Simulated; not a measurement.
The coordinates of a crystal:

```
Ir O
1.0
     4.49900    0.00000    0.00000
     0.00000    4.49900    0.00000
     0.00000    0.00000    3.14600
Ir O
2 4
Direct
  0.00000 0.00000 0.00000
  0.50000 0.50000 0.50000
  0.31100 0.31100 0.00000
  0.18900 0.81100 0.50000
  0.68900 0.68900 0.00000
  0.81100 0.18900 0.50000
```

Question: Work out the structure from the coordinates.

Answer: The material is IrO2. Its lattice is primitive tetragonal, its space group P4_2/mnm (No. 136). In terms of structure types, this is rutile. Atoms per cell: 6 (2 Ir, 4 O). About every Ir there are six O in a distorted octahedral arrangement at 1.98 Å. O is linked to three Ir at 1.98 Å. The bonds build a three-dimensional framework.

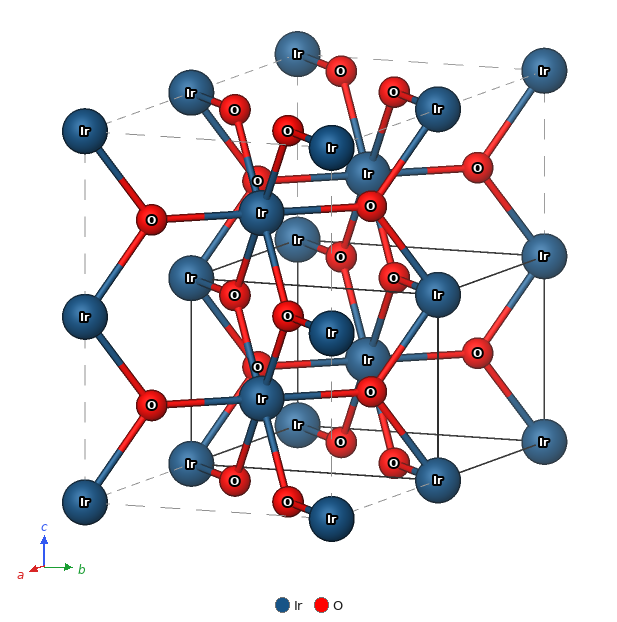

Ball-and-stick representation of a periodic structure, projected slightly off an axis. A block of 2×1×2 cells is shown, with one conventional unit cell in solid outline. Colours: iridium blue, oxygen red.

It goes back to a structure based on an entry of the Crystallography Open Database. Earlier steps of the study, as a rule a relaxation of our own, may have changed the cell and positions, so they can lie some per cent off the listed ones. The program was used for an electronic-structure calculation on it.

Timing: a run of the PBEsol single point behind this (6 atoms in its input) took 9.5 s (wall time) on 2 threads of Intel Xeon Platinum 8259CL (Skylake/Cascade Lake), with a peak memory of 0.44 GiB. Launch command: `dft run input.yaml --threads 2 --pin off --max-ram 5120MiB --backend cpu --events-out ev --progress --plain --runs-dir out`. The host was shared, so the time is rough. The program was a development build.
